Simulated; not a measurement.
System: MgO, space group P3m1, 12 atoms in the cell.

```yaml
crystal:
  lattice:
    - [2.84798, -1.64428, 0.00045]
    - [2.84798, 1.64428, 0.00045]
    - [-0.00250, 0.00000, 15.67068]
  atoms:
    - { symbol: Mg, position: [0.33334, 0.33334, 0.64792] }
    - { symbol: Mg, position: [0.33334, 0.33334, 0.97920] }
    - { symbol: Mg, position: [0.00000, 0.00000, 0.81357] }
    - { symbol: Mg, position: [0.00000, 0.00000, 0.48171] }
    - { symbol: Mg, position: [0.00000, 0.00000, 0.14735] }
    - { symbol: Mg, position: [0.66667, 0.66667, 0.31356] }
    - { symbol: O, position: [0.33334, 0.33334, 0.85189] }
    - { symbol: O, position: [0.33334, 0.33334, 0.52056] }
    - { symbol: O, position: [0.00000, 0.00000, 0.01873] }
    - { symbol: O, position: [0.00000, 0.00000, 0.68625] }
    - { symbol: O, position: [0.00000, 0.00000, 0.35309] }
    - { symbol: O, position: [0.66667, 0.66667, 0.18621] }
```

Computed with an electronic-structure code: DFT PBE, scalar-relativistic, plane waves, PAW, no spin polarisation, 12×12×2 k mesh, 420 eV cutoff, Gaussian smearing of 0.02 eV.

What does the calculation give for the electronic structure? The path is Γ–M–K–Γ–A–L–H–A|L–M|H–K.

The bands leave a gap. The gap along this path is 3.45 eV and direct: both edges lie at Γ. The top valence level at Γ is a single band, not degenerate (spin aside). The next level lies only 0.12 eV lower. The top valence band spans 0.4 eV and the lowest conduction band 4.4 eV. The direct gaps are 3.93 eV at A, 3.45 eV at Γ and 7.02 eV at L.

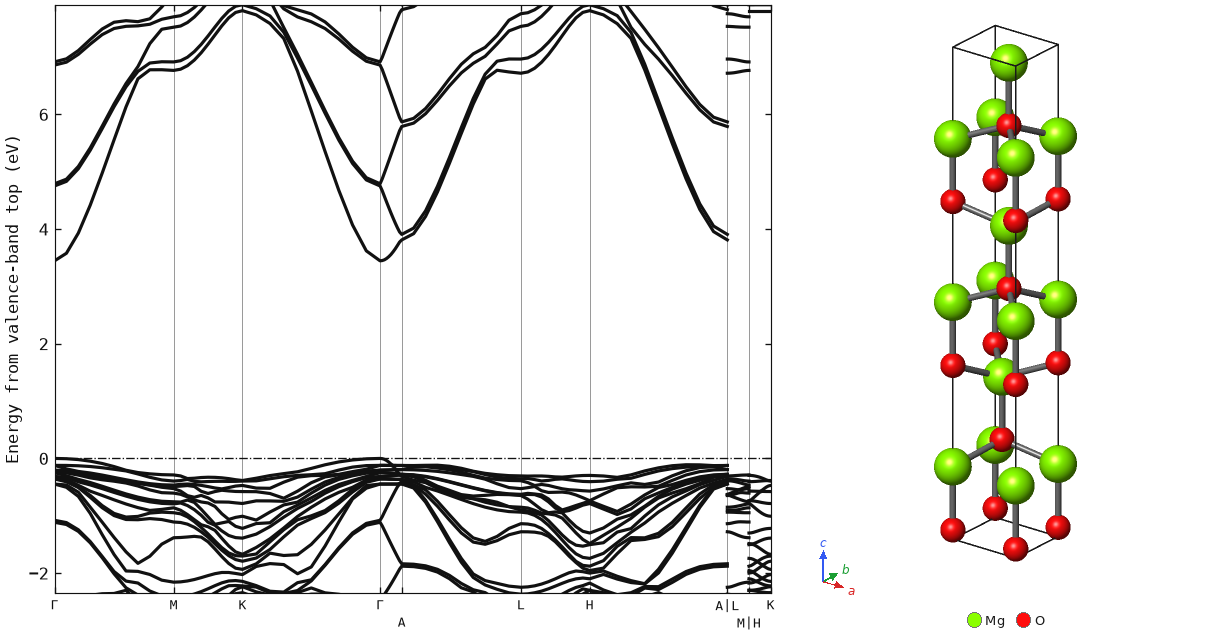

Band structure, beside the structure. Energies are counted from the top of the valence band.

The PBE single point behind this (12 atoms in its input) took 3.5 min of wall time on one thread of Arm Neoverse V2, with a peak memory of 0.86 GiB. Launch command: `dft run input.yaml --threads 1 --pin off --max-ram 2560MiB --backend cpu --events-out ev --progress --plain --runs-dir out`. The host was shared, so the time is rough. The program was a development build.
